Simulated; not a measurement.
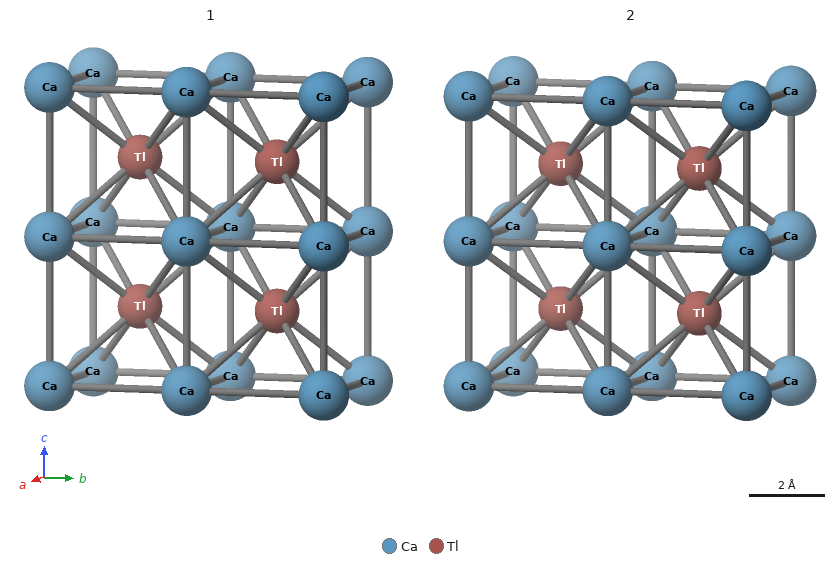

Two geometries of solid CaTl (set up in Pm-3m): one is the relaxed structure, the other was perturbed away from it. Style: ball-and-stick. Shown: the cell of the calculation, repeated 1 × 2 × 2 with one cell outlined, slightly off an axis.

These are results of DFT PBE, scalar-relativistic, plane waves, PAW, not measurements. (plane-wave cutoff 420 eV; k-point mesh 12 × 12 × 12; occupations gaussian; smearing width 0.1 eV; no spin polarisation)

Q: Which is the distorted one, and what does the distortion cost?

A: Structure 1 is the perturbed one. Uniaxial strain along c, +3.0 %, is applied. The a and b axes and the atoms are relaxed. The energy rises by 1.6 meV per atom. Both are metals. The drawn cell changes as follows: a = b 3.900 → 3.852 Å (−1.2 %), c 3.900 → 4.017 Å (+3.0 %); the volume changes by +0.5 %. The atoms keep their places relative to the cell (all moves are under 0.005 Å). Some distances before and after: Ca–Ca 3.900 → 3.852 to 4.017 Å, Ca–Tl 3.378 → 3.384 Å. The space group (tolerance 0.01 Å) goes from Pm-3m (No. 221) to P4/mmm (No. 123).

Wall times with 2 atoms in the input, where recorded: PBE single point, 1.1 s; PBE cell relaxation, 29 s. They ran on one thread (processor not recorded). The times give a sense of scale, and aren't a controlled comparison. The program was a development build.
